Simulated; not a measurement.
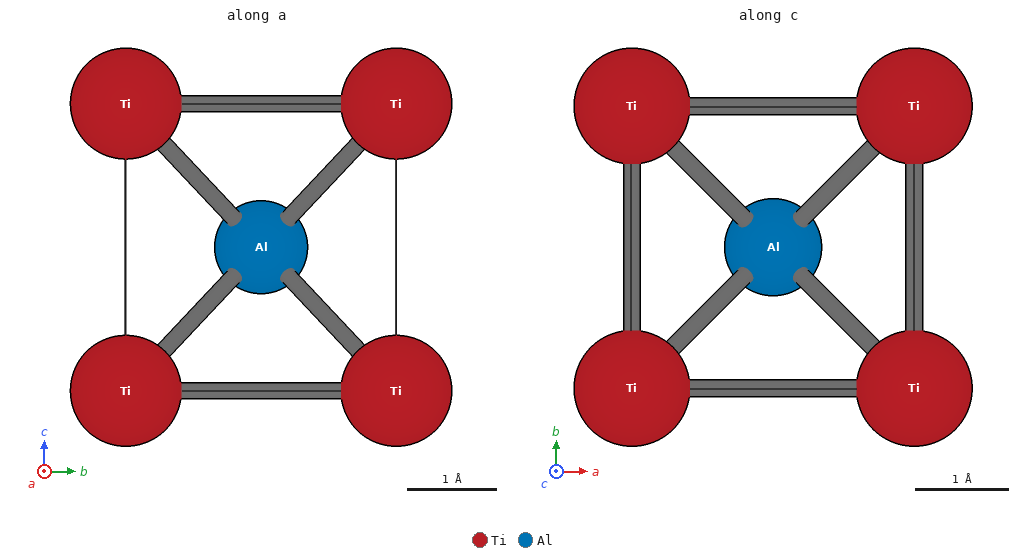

The image is a ball-and-stick drawing of a crystal, viewed along the a axis and along the c axis. The parallelepiped is the conventional unit cell.

TiAl, space group P4/mmm (No. 123), a = 3.06 Å, b = 3.06 Å, c = 3.25 Å, α = 90.00°, β = 90.00°, γ = 90.00°.

Results below were computed with DFT PBEsol, scalar-relativistic, plane waves, PAW; the settings were wavefunction cutoff 420 eV, the zone sampled with 20×20×20 points, Gaussian smearing of 0.15 eV, no spin polarisation.

### Is the electronic structure metallic or gapped?

No gap: in this calculation bands cross the Fermi level.

### Which way would the volume go on relaxing?

The computed pressure is 4.0 GPa (compressed: it would expand). The stress isn't hydrostatic: its largest component is 7.2 GPa in size.

The model was built from a structure listed in the Materials Project. The cell was then strained or its atoms displaced on purpose. It went into a calculation with the program.

At this level of theory the run's own cell isn't at rest (compressed, at 4 GPa), so its distances can differ from those at equilibrium, the more so the softer the solid.

Timing: the PBEsol single point behind this (2 atoms in its input) took 3.2 s of wall time on 2 threads of AMD EPYC 9R45 (Zen 5), with a peak memory of 0.59 GiB. Launch command: `dft run input.yaml --threads 2 --pin off --max-ram 5120MiB --backend cpu --events-out ev --progress --plain --runs-dir out`. The host was shared, and the program was a development build.
